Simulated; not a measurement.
Fe

The calculation's input:

```
crystal:
  lattice:
    - [0.0, 1.8558273315, 1.8558273315]
    - [1.8558273315, 0.0, 1.8558273315]
    - [1.8558273315, 1.8558273315, 0.0]
  atoms:
    - { symbol: Fe, position: [0.0, 0.0, 0.0], spin: 2.91 }
basis:
  ecutwfc: 420
kpoints:
  mp_grid: { grid: [20, 20, 20] }
hamiltonian:
  xc: pbe
scf:
  occupations: { method: gaussian, width: 0.1 }
output:
  forces: true
  stress: true
  eigenvalues: true
  populations: true
  write_density: true
  write_potential: true
  elf: true
  volumetric_format: npy
magnetization:
  spin_polarized: true
```

Run with:

```sh
dft run input.yaml --threads 1 --pin off --max-ram 2560MiB --backend cpu --events-out ev --progress --plain --runs-dir out
```

Below, planes, directions and counts refer to the conventional cell (a = 3.71 Å, b = 3.71 Å, c = 3.71 Å, α = 90.00°, β = 90.00°, γ = 90.00°).

Space group Fm-3m; a structure from a database of computed crystals, not necessarily the ambient phase; changed on purpose from its base cell (volume × 1.06); computed pressure about −9 GPa in this cell; spin-polarised.

The calculation used DFT PBE, scalar-relativistic, plane waves, PAW.

In a PAW calculation such maps are meaningful between the atoms, not at the nuclei.

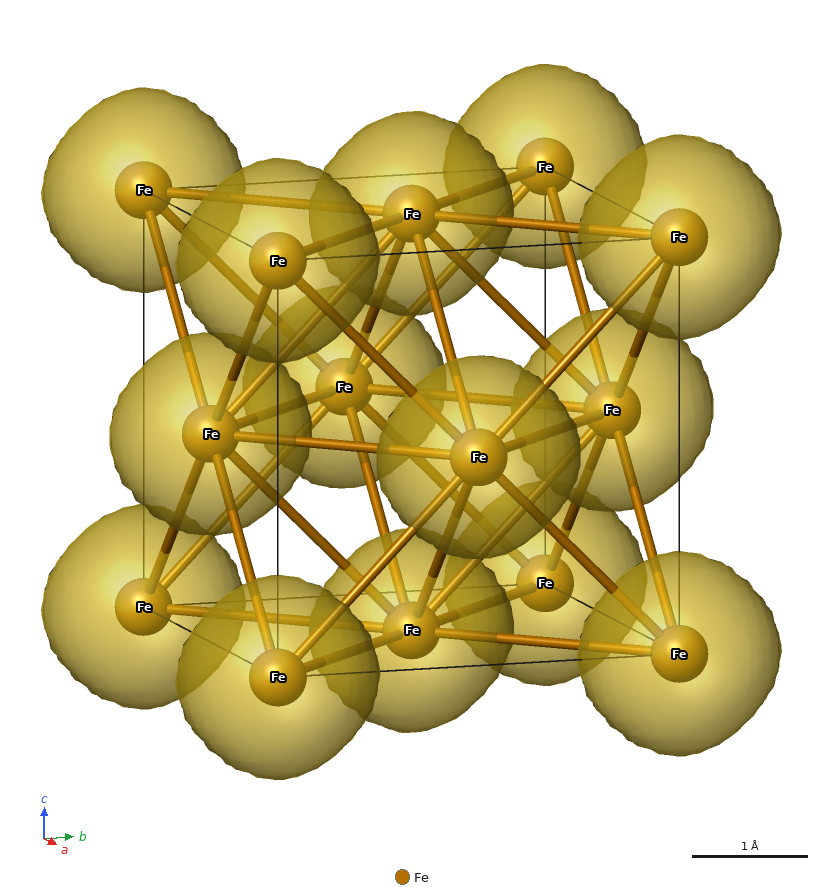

Figure 1. Isosurface of the spin density at +0.15 e/Å³ (yellow), seen slightly off an axis. Sticks mark near contacts.

Describe the spin distribution.

Answer. The largest spin moments sit on Fe: +2.7 μB (×4) in one cell of 4 atoms: parallel main moments, as the calculation's own cell holds one site of this kind. The cell of the calculation (1 atoms) carries 2.6 μB of net spin moment.

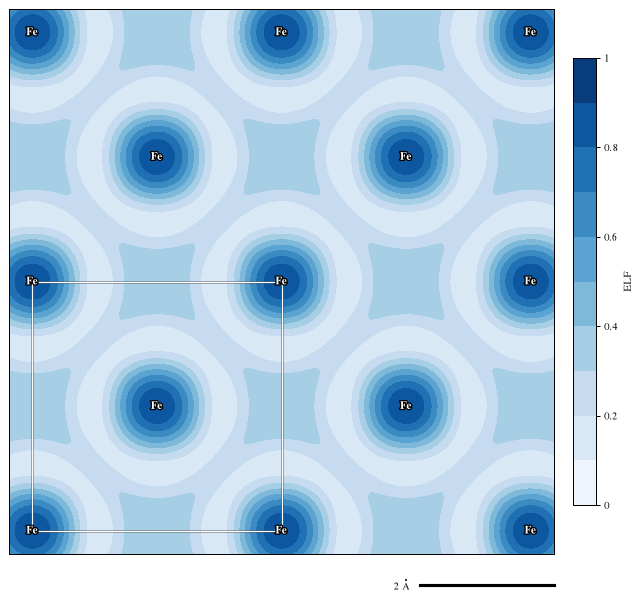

Figure 2. ELF on the (010) plane of the conventional cell.

Read the bonding off the picture.

Answer.
- The plane passes through Fe nuclei.
- Fe–Fe (2.62 Å): the ELF is about 0.25 at the midpoint; no shared electron pair shows on this line.
- The features right at Fe lie inside the PAW spheres, where the map follows smoothed inner orbitals and isn't to be read closely.

Does the calculation give a band gap?

Answer. It is gapless in this calculation (a metal or semimetal).

The PBE single point behind this needed 9.4 s of wall time on one thread of Arm Neoverse V1. The host was shared, and the program was a development build.
